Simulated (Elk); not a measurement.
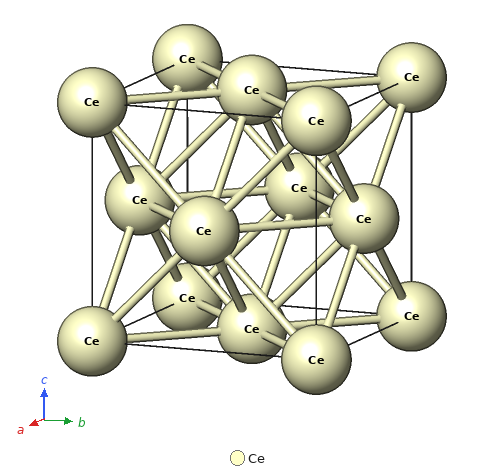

We look at a ball-and-stick model of the crystal slightly off an axis. Thin lines show the conventional unit cell, with boundary atoms drawn in all their periodic places.

The box has a = 5.16 Å, b = 5.16 Å, c = 5.16 Å, α = 90.00°, β = 90.00°, γ = 90.00°.

Question: How many atoms make up the cell?

Answer: 4 (cerium), counting shared atoms by their share.

Question: Identify the Bravais lattice.

Answer: Face-centred cubic.

Question: What is the Hermann-Mauguin symbol of the space group?

Answer: Fm-3m (No. 225), with Ce on 4a.

Question: To which structure type does it belong?

Answer: Face-centred cubic (Cu type).

Question: Describe the connectivity.

Answer: The bonds build a three-dimensional framework.

Its origin is a structure as deposited in the Crystallography Open Database. Earlier steps of the study may have refined or changed the cell and positions. It went into a calculation with Elk.

Cost: the Elk run behind this took 15 s on one thread (processor not recorded).
